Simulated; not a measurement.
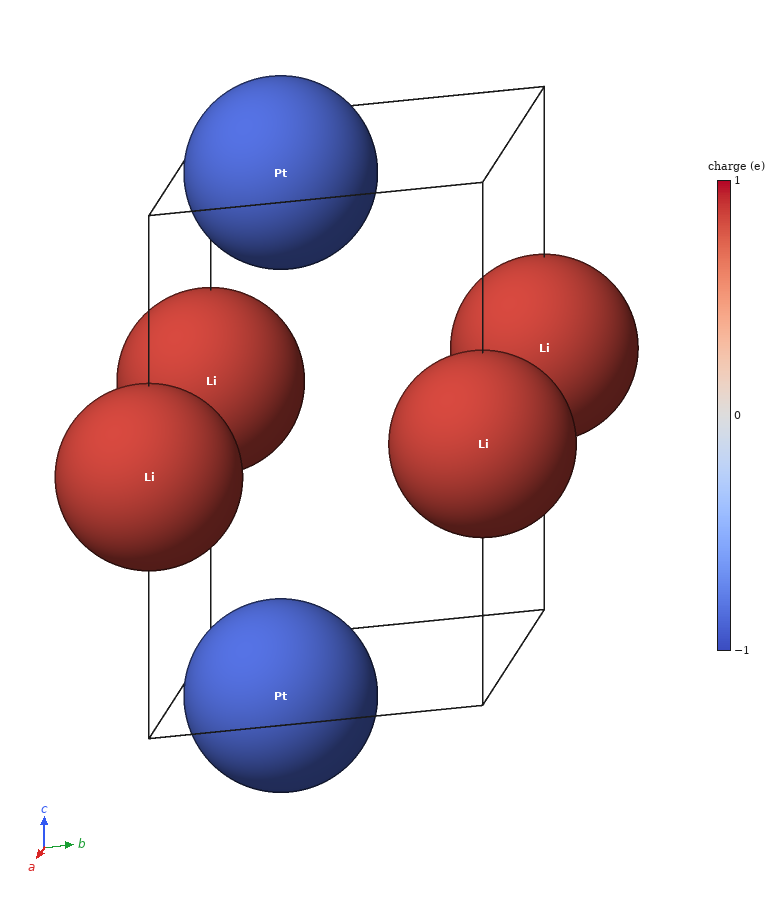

Spheres-only drawing of the structure, looking slightly off an axis. The wireframe shows the simulation cell. The atoms of this LiPt cell are coloured by their Bader charge.

Setup: DFT PBE, scalar-relativistic, plane waves, PAW; a basis cut at 420 eV, Brillouin-zone sampling on an 18×18×10 mesh, Gaussian smearing of 0.1 eV, no spin polarisation.

**Interpret the colouring.**

Most positive: Li; most negative: Pt. Charges: about Li +0.8 e; Pt -0.8 e.

It derives from a structure as deposited in the Crystallography Open Database. Earlier steps of the study may have refined or changed the cell and positions. It went into a calculation with the program.

Cost: a run of the PBE single point behind this (2 atoms in its input) took 42 s on one thread of Arm Neoverse V1. The host was shared, and the program was a development build.
